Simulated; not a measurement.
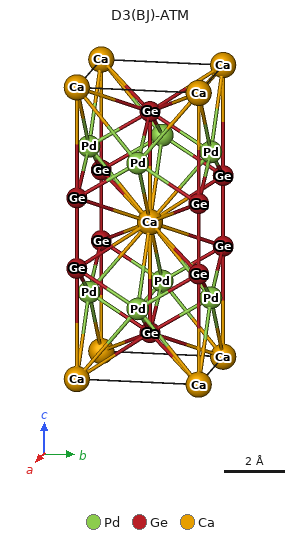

A crystal of CaGe2Pd2 (set up in I4/mmm), relaxed (cell and atoms) with several dispersion corrections. The picture shows the result with D3(BJ)-ATM. A ball-and-stick model of the conventional cell (2 times the calculation's cell), seen slightly off an axis. Lengths and directions refer to the drawn axes.

Computed with an electronic-structure code: PBEsol, built-in PAW. Settings: plane-wave cutoff 420 eV; k-point mesh 9 × 9 × 9; occupations fermi-dirac; smearing width 0.05 eV; no spin polarisation; cell and atoms relaxed; force threshold 0.01 eV/Å.

```tsv
dispersion correction	volume (Å³/atom)	a (Å)	c (Å)
D3(BJ)-ATM	17.771	4.193	10.107
D4	18.053	4.221	10.131
D3(BJ)	17.649	4.181	10.098
none	?	?	?
```

Question: Estimate the missing row from the others, and compare with the calculation.

Answer: With none the volume is the largest of the series, above D4 (18.053). The calculation gives 18.376 Å³/atom (a = 4.256 Å, c = 10.147 Å). In order of volume: D3(BJ) < D3(BJ)-ATM < D4 < none; the spread is 4.1 %.

Whether another phase lies lower wasn't checked.

Timing: 4 timed runs behind this (inputs of 5 atoms) took 79 to 94 s of wall time each, on one thread of Intel Xeon at 2.3 GHz. Among them: PBEsol cell relaxation, 79 s; PBEsol+D4 cell relaxation, 94 s; PBEsol+D3(BJ) cell relaxation, 94 s. This isn't a like-for-like benchmark. The hosts were shared, so the times are rough. The program was a development build.
